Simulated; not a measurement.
Consider Fe.

Input

```
crystal:
  lattice:
    - [0.0, 1.7030899982, 1.7030899982]
    - [1.7030899982, 0.0, 1.7030899982]
    - [1.7030899982, 1.7030899982, 0.0]
  atoms:
    - { symbol: Fe, position: [0.0, 0.0, 0.0], spin: -0.23 }
basis:
  ecutwfc: 420
kpoints:
  mp_grid: { grid: [20, 20, 20] }
hamiltonian:
  xc: pbesol
scf:
  occupations: { method: gaussian, width: 0.1 }
output:
  forces: true
  stress: true
  eigenvalues: true
  populations: true
  write_density: true
  write_potential: true
  elf: true
  volumetric_format: npy
magnetization:
  spin_polarized: true
relax:
  adjacent_minimum: "off"
  f_tol: 0.01
  max_steps: 60
  cell: { stress_tol: 0.1 }
```

Command:

```sh
dft run input.yaml --threads 1 --pin off --max-ram 2560MiB --backend cpu --events-out ev --progress --plain --runs-dir out
```

Below, planes, directions and counts refer to the conventional cell (a = 3.41 Å, b = 3.41 Å, c = 3.41 Å, α = 90.00°, β = 90.00°, γ = 90.00°).

Space group Fm-3m; spin-polarised.

All numbers below come from an electronic-structure code, DFT PBEsol, scalar-relativistic, plane waves, PAW.

Question: What can the converged valence pseudo-density and electron localisation function tell about the bonding?

Answer: Fe–Fe (2.41 Å): the density is about 0.41 e/Å³ at the midpoint; the ELF is about 0.30 at the midpoint; no localised pair shows between them.

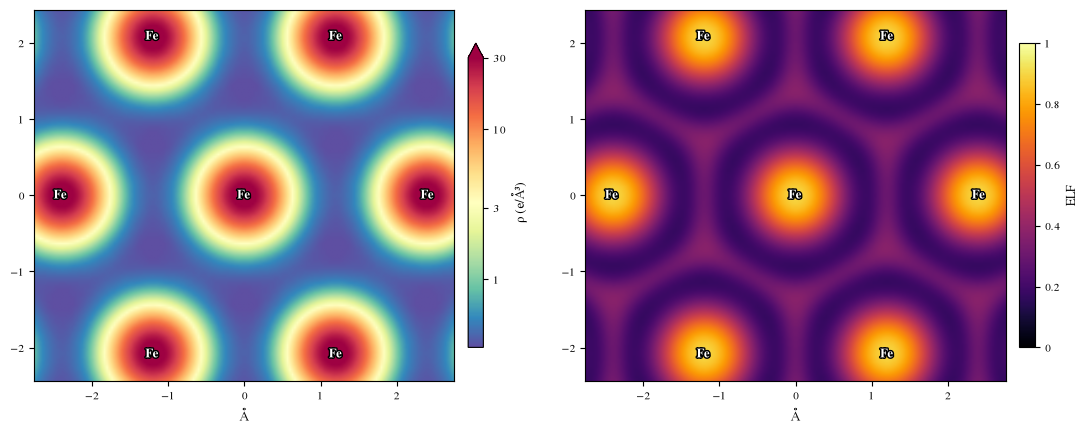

Computed valence pseudo-density and electron localisation function on the (111) plane of the conventional cell, in this order. 

The density is the valence pseudo-density of a PAW calculation; it isn't the true density close to the nuclei.

Timing: the PBEsol cell relaxation behind this took 19 s of wall time on one thread of Arm Neoverse V1, with a peak memory of 0.34 GiB. The host was shared with other jobs. The program was a development build.
